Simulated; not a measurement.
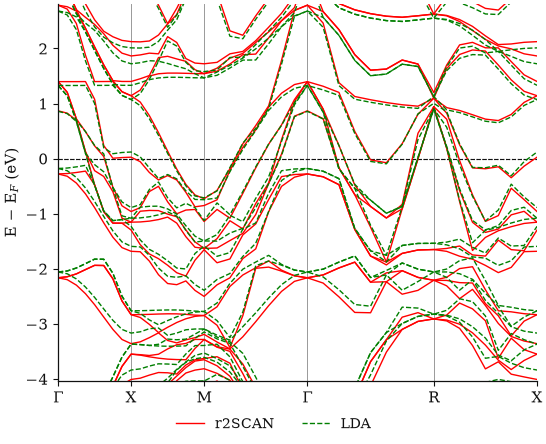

Band structures of TiRh₃, space group Pm-3m (No. 221), 4 atoms in the cell (cubic a = 3.822 Å), by two methods on the same cell. Each is counted from its own Fermi level.

Q: How do the methods compare?

A: Both give a metal. Levels within 1 eV of the Fermi level in either run differ by 0.06 eV on average and by 0.15 eV at most (between R and X). Filled levels 1 to 5 eV under it lie 0.13 eV higher on average in LDA than in r2SCAN.

Settings. r2SCAN: all-electron LAPW, no spin polarisation, no spin-orbit coupling, 7×7×7 k mesh, Fermi-Dirac smearing of 0.05 eV. LDA: all-electron LAPW, no spin polarisation, no spin-orbit coupling, 7×7×7 k mesh, Fermi-Dirac smearing of 0.05 eV.

The cell is at −0 GPa in r2SCAN and −10 GPa in LDA.

Wall-clock times with 4 atoms in the input: LDA band structure, 21 s; r2SCAN band structure, 28 s. They ran on 2 threads of AMD EPYC 7R43 (Zen 3). The times give a sense of scale, and aren't a controlled comparison. The hosts were shared, and the program was a development build.
